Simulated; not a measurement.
Read the following structure.

```
CELL_PARAMETERS angstrom
2.37817 0.00000 0.00000
-1.18909 2.05956 0.00000
0.00000 0.00000 7.49258
ATOMIC_POSITIONS crystal
C 0.66667 0.33333 0.16836
C 0.66667 0.33333 0.49831
C 0.33333 0.66667 0.50169
C 0.33333 0.66667 0.83164
C 0.00000 0.00000 0.83502
C 0.00000 0.00000 0.16498
```

### Give a crystallographic description of this input.

The element is carbon. Its lattice is rhombohedral (trigonal R), its space group R-3m (No. 166). The cell holds six atoms. The neighbours of C are three C in a trigonal planar arrangement at 1.37 Å. The contacts within bonding distance build C layers parallel to (001).

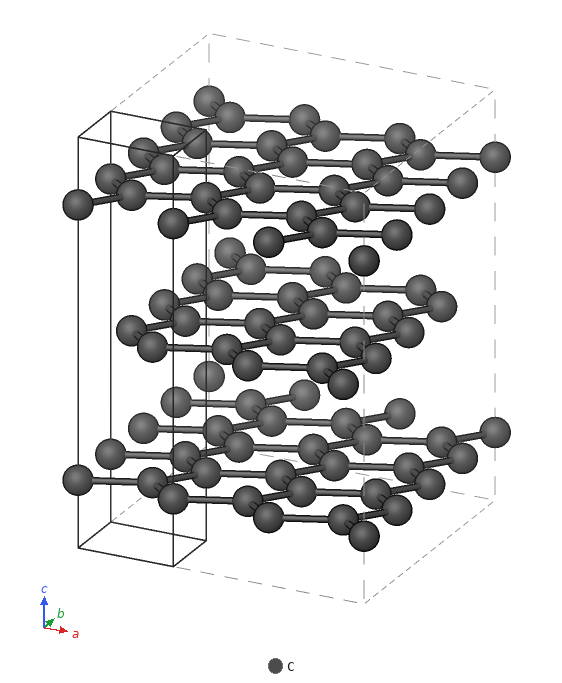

Drawn in the ball-and-stick manner and seen slightly off an axis. The structure is repeated 3×4×1 times; solid lines mark one conventional unit cell.

The structure was taken from a structure listed in the Materials Project. It was relaxed with DFT r2SCAN, scalar-relativistic, plane waves, PAW under a constraint or pressure on the cell, so some stress remains.

At this level of theory the cell isn't at rest (compressed, at 60 GPa), so its distances can differ from those at equilibrium, the more so the softer the solid.

Time and hardware: the run behind this (2 atoms in its input) needed 2.2 min on one thread of Intel Xeon Platinum 8488C (Sapphire Rapids), with a peak memory of 0.65 GiB. Launch command: `dft run input.yaml --threads 1 --pin off --max-ram 2560MiB --backend cpu --events-out ev --progress --plain --runs-dir out`. The host was shared, so the time is rough. The program was a development build.
